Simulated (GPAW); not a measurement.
# W2C (P-3m1) in GPAW: reference runs

How does W2C come out in PBE? The cell is run as given.

Everything below comes from runs of GPAW 26.7.0. Logs are shortened: lines on timing, memory, paths and dates and some standing lists are left out, and cuts for length are marked. The log counts tension as positive stress, the text compression.

### 1 The structure

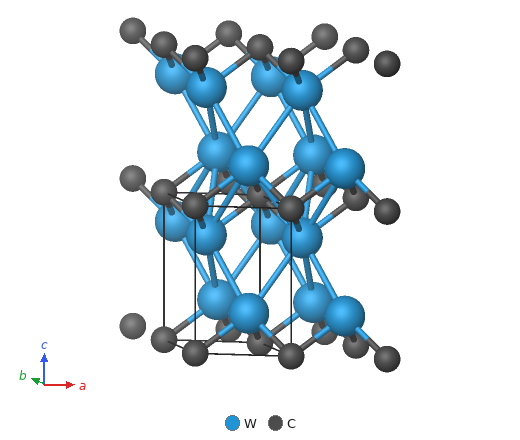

The structure, seen slightly off an axis (tungsten blue, carbon dark grey).

The cell comes from a database or a generator and needn't be the stable form of this composition.

### 2 Single point, PBE

The input, run.py:

```python
from ase import Atoms
from ase.dft.bandgap import bandgap
from ase.io import write
from ase.units import Bohr, GPa
from gpaw import GPAW, PW
from gpaw.elf import elf_from_dft_calculation

atoms = Atoms(['W', 'W', 'C'],
              cell=[[3.070045642, 0.0, 0.0],
                    [-1.535022821, 2.6587375167, 0.0],
                    [0.0, 0.0, 4.678428]],
              scaled_positions=[[0.6666666667, 0.3333333333, 0.253669],
                                [0.3333333333, 0.6666666667, 0.746331],
                                [0.0, 0.0, 0.0]],
              pbc=True)

calc = GPAW(mode=PW(800),
            xc='PBE',
            kpts={'size': (10, 10, 6), 'gamma': True},
            occupations={'name': 'fermi-dirac', 'width': 0.05},
            nbands=30,
            convergence={'density': 1e-05, 'energy': 1e-05},
            maxiter=150,
            txt='gpaw.txt')
atoms.calc = calc
energy = atoms.get_potential_energy()
forces = atoms.get_forces()
stress = atoms.get_stress()
calc.write('gs.gpw')
write('result.traj', atoms)
print(f'Energy: {energy:.6f} eV')
print('Forces (eV/A):')
print(forces.round(4))
print('Stress (GPa):', (stress / GPa).round(3))
print('Fermi level:', round(calc.get_fermi_level(), 4), 'eV')
print(f'Gap: {bandgap(calc)[0]:.4f} eV, direct: {bandgap(calc, direct=True)[0]:.4f} eV')

# fields on the real-space grid
write('density.cube', atoms, data=calc.get_pseudo_density() * Bohr**3)
write('potential.cube', atoms, data=calc.get_electrostatic_potential())
write('elf.cube', atoms, data=elf_from_dft_calculation(calc).data)
```

Potentials or basis: GPAW PAW data sets (gpaw-data 1.2.1), pw.

Run with:

```sh
$ OMP_NUM_THREADS=1 python run.py
```

gpaw.txt:

```text
__  _  _
 | _ |_)|_||  |
 |__||  | ||/\| - 26.7.0

Input parameters:
  mode=PW(ecut=800.0),
  convergence={'density': 1e-05, 'energy': 1e-05},
  kpts=MonkhorstPack(size=(10, 10, 6), gamma=True),
  maxiter=150,
  nbands=30,
  occupations=Occupations(name='fermi-dirac', width=0.05),
  xc=XC(name='PBE')

Diagonalizing LCAO Hamiltonian
Converting LCAO to pw mode

         W

            W

       C

Atoms  # Å, Bohr magnetons
|   | symbol |         x |        y |        z |    initial magnetic moments |
|---|--------|-----------|----------|----------|-----------------------------|
| 0 |      W |  1.535023 | 0.886246 | 1.186772 | ( 0.0000,  0.0000,  0.0000) |
| 1 |      W | -0.000000 | 1.772492 | 3.491656 | ( 0.0000,  0.0000,  0.0000) |
| 2 |      C |  0.000000 | 0.000000 | 0.000000 | ( 0.0000,  0.0000,  0.0000) |

Unit cell  # Å
| periodic |         x |        y |        z |  lengths |     angles |
|----------|-----------|----------|----------|----------|------------|
|      yes |  3.070046 | 0.000000 | 0.000000 | 3.070046 |  90.000000 |
|      yes | -1.535023 | 2.658738 | 0.000000 | 3.070046 |  90.000000 |
|      yes |  0.000000 | 0.000000 | 4.678428 | 4.678428 | 120.000000 |

Number of symmetries: 12
Symmetry operations  # r_c * U_cc + t_c -> r_c
|    | kind |            matrix            |
|----|------|------------------------------|
|  0 |  σ   |  1, 1, 0,  0,-1, 0,  0, 0, 1 |
|  1 |  S6  |  1, 1, 0, -1, 0, 0,  0, 0,-1 |
|  2 |  E   |  1, 0, 0,  0, 1, 0,  0, 0, 1 |
|  3 |  C2  |  1, 0, 0, -1,-1, 0,  0, 0,-1 |
|  4 |  C2  |  0, 1, 0,  1, 0, 0,  0, 0,-1 |
|  5 |  C3  |  0, 1, 0, -1,-1, 0,  0, 0, 1 |
|  6 |  S6  |  0,-1, 0,  1, 1, 0,  0, 0,-1 |
|  7 |  σ   |  0,-1, 0, -1, 0, 0,  0, 0, 1 |
|  8 |  σ   | -1, 0, 0,  1, 1, 0,  0, 0, 1 |
|  9 |  i   | -1, 0, 0,  0,-1, 0,  0, 0,-1 |
| 10 |  C3  | -1,-1, 0,  1, 0, 0,  0, 0, 1 |
| 11 |  C2  | -1,-1, 0,  0, 1, 0,  0, 0,-1 |

BZ-sampling:
  Number of BZ points: 600
  Number of IBZ points: 72

  Monkhorst-Pack size: [10, 10, 6]
  Monkhorst-Pack shift: [0.05, 0.05, 0.08333333333333333]

K-points  # in reciprocal-cell coordinates
|     |                                coordinates |     weight |
|-----|--------------------------------------------|------------|
|   0 | (  0.00000000,   0.00000000,   0.00000000) | 0.00166667 |
|   1 | (  0.00000000,   0.00000000,   0.16666667) | 0.00333333 |
|   2 | (  0.00000000,   0.00000000,   0.33333333) | 0.00333333 |
|   3 | (  0.00000000,   0.00000000,   0.50000000) | 0.00166667 |
|   4 | (  0.10000000,   0.00000000,  -0.33333333) | 0.01000000 |
|   5 | (  0.10000000,   0.00000000,  -0.16666667) | 0.01000000 |
|   6 | (  0.10000000,   0.00000000,   0.00000000) | 0.01000000 |
|   7 | (  0.10000000,   0.00000000,   0.16666667) | 0.01000000 |
|   8 | (  0.10000000,   0.00000000,   0.33333333) | 0.01000000 |
|   9 | (  0.10000000,   0.00000000,   0.50000000) | 0.01000000 |
| ... |                                            |            |
|  71 | (  0.50000000,   0.50000000,   0.50000000) | 0.00500000 |

Plane wave coefficients: 1980
Cutoff: 800.0 eV

Spin-components: 1 (collinear spins)
Bands:           30
Projectors:      17
Spin-degeneracy: 2
Datatype:        complex128

Density:
  Valence electrons: 32.0
  Components: 1
  Grid points: [21 21 32]
  Charge: 0.0  # |e|

Potential:
  Grid points: [21 21 32]

species:
  W:
    name:    Tungsten
    Z:       74.0
    valence: 14
    core:    60
    charge:  0.0  # [|e|]
    compensation charges:
      type: gauss
      rc: 0.40  # [Å]
      lmax: 2
    cutoffs:
      filter: 2.36  # [Å]
      core: 3.02  # [Å]
    projectors
    | kind |    occ | energy [eV] | rcut [Å] |
    |------|--------|-------------|----------|
    |   5s |  2.000 |     -78.830 |    1.344 |
    |   6s |  2.000 |      -5.697 |    1.344 |
    |   5p |  6.000 |     -43.233 |    1.355 |
    |   6p |  0.000 |      -1.367 |    1.355 |
    |   5d |  4.000 |      -4.494 |    1.228 |
    |    d |        |      22.717 |    1.228 |

    Using partial waves for W as LCAO basis

  C:
    name:    Carbon
    Z:       6.0
    valence: 4
    core:    2
    charge:  0.0  # [|e|]
    compensation charges:
      type: gauss
      rc: 0.20  # [Å]
      lmax: 2
    cutoffs:
      filter: 1.14  # [Å]
      core: 1.14  # [Å]
    projectors
    | kind |    occ | energy [eV] | rcut [Å] |
    |------|--------|-------------|----------|
    |   2s |  2.000 |     -13.751 |    0.635 |
    |   2p |  2.000 |      -5.284 |    0.635 |
    |    s |        |      13.461 |    0.635 |
    |    p |        |      21.927 |    0.635 |
    |    d |        |       0.000 |    0.635 |

    Using partial waves for C as LCAO basis

Reference energy: -878570.971426  # eV

eigensolver:
  PPCG
  Converge bands: occupied
  niter=2

density mixing:
  MSR1-Mixer
  Pratt-step length: 0.05
  Maximum mixing coefficient: 0.75
  Old densities: 10
  SVD Regularization: 0.005
  Good broyden scale: 1.0
  Trust region scale: 1.0
  Backstep threshold: 4.0
  History deletion threshold: 6.0
  Fourier metric: weight=20.0, sigma=0.015

occupation numbers:
  Fermi-Dirac:
    width: 0.0500  # eV

poisson solver:
  ecut: 6400.0  # eV

xc functional:
[... 9 lines left out ...]
|iter     | |      energy | eigst |  dens |
|---------|-|-------------|-------|-------|
|iter:   1| |  -34.144988 | +0.05 |       |
|iter:   2| |  -33.551634 | -2.45 | -1.05 |
|iter:   3| |  -32.252481 | -1.60 | -1.10 |
|iter:   4| |  -32.261186 | -2.98 | -1.74 |
|iter:   5| |  -32.269439 | -3.52 | -2.01 |
|iter:   6| |  -32.270270 | -4.30 | -2.43 |
|iter:   7| |  -32.270282 | -5.91 | -3.38 |
|iter:   8| |  -32.270282c| -7.48c| -4.06 |
|iter:   9| |  -32.270282c| -8.19c| -4.53 |
|iter:  10| |  -32.270282c| -9.40c| -5.58c|

Converged in 10 steps
Energy contributions relative to reference atoms: (reference = -878570.971426)

Energy contributions:
  Kinetic:          17.432792
  Coulomb:         -21.062341
  Zero:              0.017764
  External:          0.000000
  Xc:              -28.649148
  Entropy:          -0.018701
  Spinorbit:         0.000000
  ----------------------------
  Free energy:     -32.279633
  Extrapolated:    -32.270282

dipole moment: (-3.047533, -5.278483, -9.288243)  # |e|*Ang

Fermi level: 14.475
Eigenvalues  # (at kpt = [0.000, 0.000, 0.000])
| band index |      eig [eV] | occ [0-2] |
|------------|---------------|-----------|
|          0 |       -60.105 |     2.000 |
|        ... |               |           |
|         10 |         9.096 |     2.000 |
|         11 |         9.096 |     2.000 |
|         12 |        10.530 |     2.000 |
|         13 |        13.033 |     2.000 |
|         14 |        13.159 |     2.000 |
|         15 |        13.159 |     2.000 |
[... 8 lines left out ...]
|         24 |        24.933 |     0.000 |
|         25 |        28.072 |     0.000 |
|        ... |               |           |
|         29 |        33.794 |     0.000 |

No gap
No difference between direct/indirect transitions

Forces  # eV/Ang
|        x |        y |        z |
|----------|----------|----------|
| -0.00000 | -0.00000 |  0.02722 |  # W    0
|  0.00000 | -0.00000 | -0.02722 |  # W    1
|  0.00000 |  0.00000 |  0.00000 |  # C    2

Stress tensor  # eV/Ang^3
|         x |         y |        z |
|-----------|-----------|----------|
|  0.014599 | -0.000000 | 0.000000 |
| -0.000000 |  0.014599 | 0.000000 |
|  0.000000 |  0.000000 | 0.007164 |

# Writing to gs.gpw (mode='')
```

Wall time 49 s (1 thread of Intel Xeon 6975P-C (Granite Rapids), shared host); peak memory 0.24 GiB.

Results:

```
Free energy            : -32.2796 eV
Pressure               : -1.9 GPa
Largest force          : 0.027 eV/Å
Band gap on the k mesh : none (metal or under the smearing width)
```

Forces on the atoms (eV/Å):
```
W    0.000  0.000  0.027
W    0.000  0.000 -0.027
C    0.000  0.000  0.000
```

Stress tensor (GPa, compression positive):
```
-2.34  0.00  0.00
 0.00 -2.34  0.00
 0.00  0.00 -1.15
```

Levels at points of the mesh, in eV from the Fermi level:
```csv
k point,band 13,band 14,band 15,band 16,band 17,band 18,band 19,band 20
"(0.00, 0.00, 0.00)",-3.95,-1.44,-1.32,-1.32,-1.04,-1.04,0.58,0.58
"(0.00, 0.00, 0.50)",-3.21,-2.78,-2.26,-2.26,1.06,1.06,1.66,1.66
"(0.50, 0.50, 0.00)",-5.38,-3.39,-1.73,1.41,2.27,2.61,3.05,3.21
"(0.50, 0.50, 0.50)",-4.06,-2.61,-2.42,-0.44,0.29,2.04,2.60,2.86
```

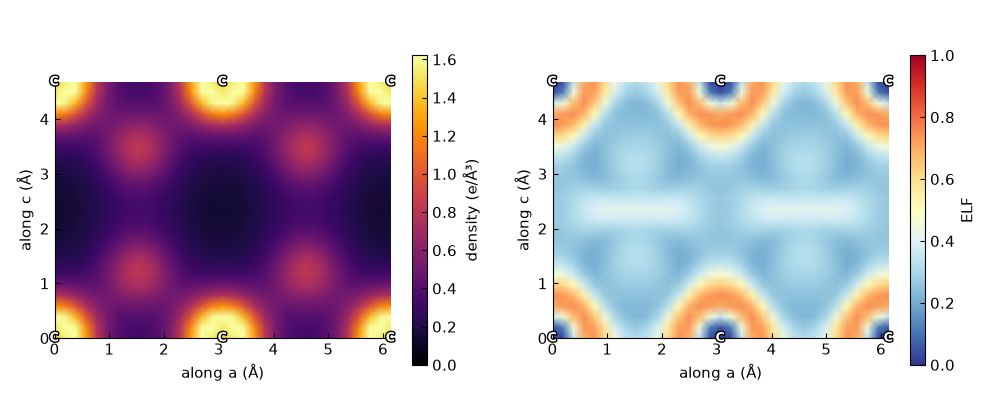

Density (left) and ELF (right) in the ac plane at y = 0.000 (fractional), which holds C. Only atoms in the plane are labelled. Both are smooth PAW fields of the valence electrons: close to the nuclei they are not physical.

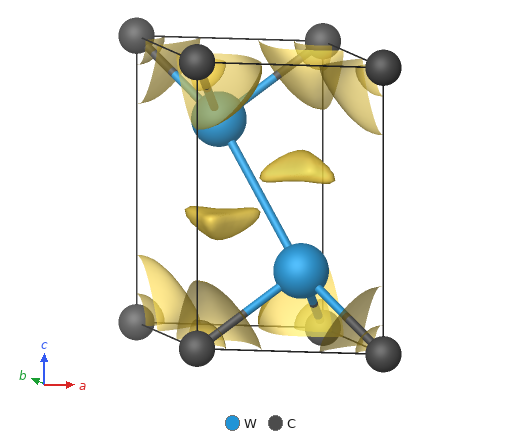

Surface of ELF = 0.52, just under the lower of the main maxima, in one cell; it is cut at the cell's faces.

The highest ELF values outside the cores: 0.75 in the shell around C, 0.7 Å from C; 0.58 between the atoms, 1.7 Å from W.
